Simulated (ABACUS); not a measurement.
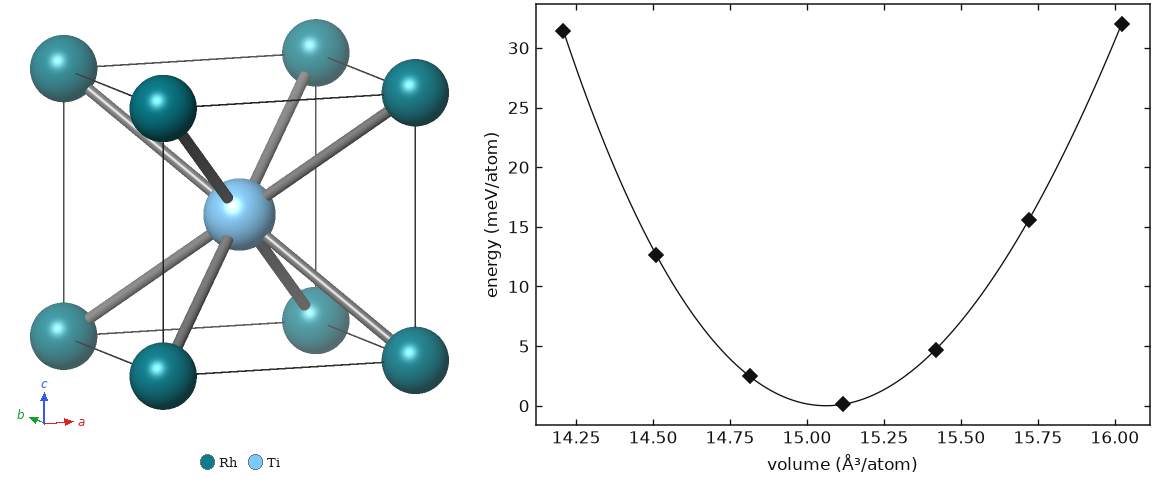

The plot gives the computed energy against volume for TiRh, space group Pm-3m (No. 221). The conventional cell is drawn beside the plot.

Structure:
```
Rh Ti
1.0
     3.11520    0.00000    0.00000
     0.00000    3.11520    0.00000
     0.00000    0.00000    3.11520
Rh Ti
1 1
Direct
  0.00000 0.00000 0.00000
  0.50000 0.50000 0.50000
```

Calculation (ABACUS 3.10.1): DFT in plane waves or numerical atomic orbitals with pseudopotentials, no spin polarisation; energies at scaled volumes of the given cell, shape and fractions fixed, counted from the fit's minimum, third-order Birch-Murnaghan fit. Level: PBE.

| setting | value |
| --- | --- |
| k mesh | 9×9×9 |
| occupations | Fermi–Dirac |
| smearing width | 0.05 eV |
| potentials | PseudoDojo NC SR 0.4.1 PBE standard |
| wave cutoff | 1211 eV |
| density cutoff | 4844 eV |
| program settings | basis pw |

From this curve and the settings, what does the calculation give for the pressure at the same points?

The pressure falls from 12.38 GPa at volume 14.21 Å³/atom to −10.14 GPa at 16.02 Å³/atom, and changes sign near 15.06 Å³/atom.

```json
{"volume (Å³/atom)": "14.21", "pressure (GPa)": "12.38"}
{"volume (Å³/atom)": "14.51", "pressure (GPa)": "7.54"}
{"volume (Å³/atom)": "14.81", "pressure (GPa)": "3.18"}
{"volume (Å³/atom)": "15.12", "pressure (GPa)": "-0.71"}
{"volume (Å³/atom)": "15.42", "pressure (GPa)": "-4.22"}
{"volume (Å³/atom)": "15.72", "pressure (GPa)": "-7.35"}
{"volume (Å³/atom)": "16.02", "pressure (GPa)": "-10.14"}
```

Time and hardware: 8 timed runs behind this (PBE equation of state; inputs of 2 atoms) needed 9.7 to 81 s of wall time each (median 11 s), on 4 MPI ranks of Intel Xeon Platinum 8259CL (Skylake/Cascade Lake). Launch command: `OMP_NUM_THREADS=1 mpirun -np 4 abacus > log`. The hosts were shared with other jobs.
